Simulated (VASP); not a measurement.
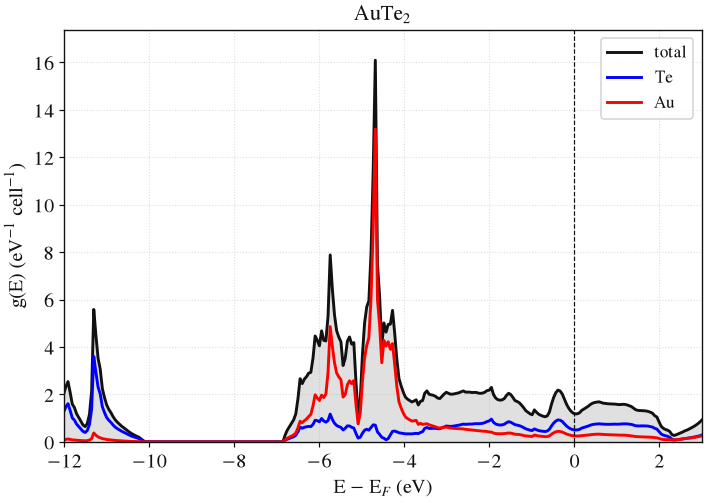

Describe the figure.

Density of states of AuTe$_{2}$, space group C2/m (No. 12), close to P-3m1, 3 atoms in the primitive cell (a = 4.156 Å, c = 5.080 Å (hexagonal axes)). Level of theory: PBEsol, VASP PAW PBE potentials, release 64 (Te, Au), no spin polarisation, no spin-orbit coupling, 10×10×8 k mesh in the self-consistent step, 520 eV cutoff, Methfessel-Paxton smearing of 0.1 eV; code VASP. Energies are counted from the Fermi level. The partial curves are projected inside the PAW spheres; the rest of the total lies in parts that aren't drawn and between the spheres.

It is a metal. The density of states at the Fermi level is about 1.4 per eV and cell (mean within 0.25 eV), or 0.45 per atom. By projected weight, the states within 0.3 eV of the Fermi level are Te (68 %) and Au (32 %). The tallest peak in the window is at −4.7 eV; by projected weight it is Au almost alone (inside the spheres).

The density of states was taken on a 15×15×12 mesh with the tetrahedron method. The PAW data sets were made with another functional. Spin-orbit coupling is left out, which matters for Au and Te. The cell was derived from a database entry in an earlier step, so it needn't be the measured one.

Cost: the VASP run behind this (3 atoms in its input) took 84 s of wall time on 4 MPI ranks of Intel Xeon 6975P-C (Granite Rapids). Command: `mpirun -np 4 vasp_std > vasp.out`. The host was shared with other jobs.
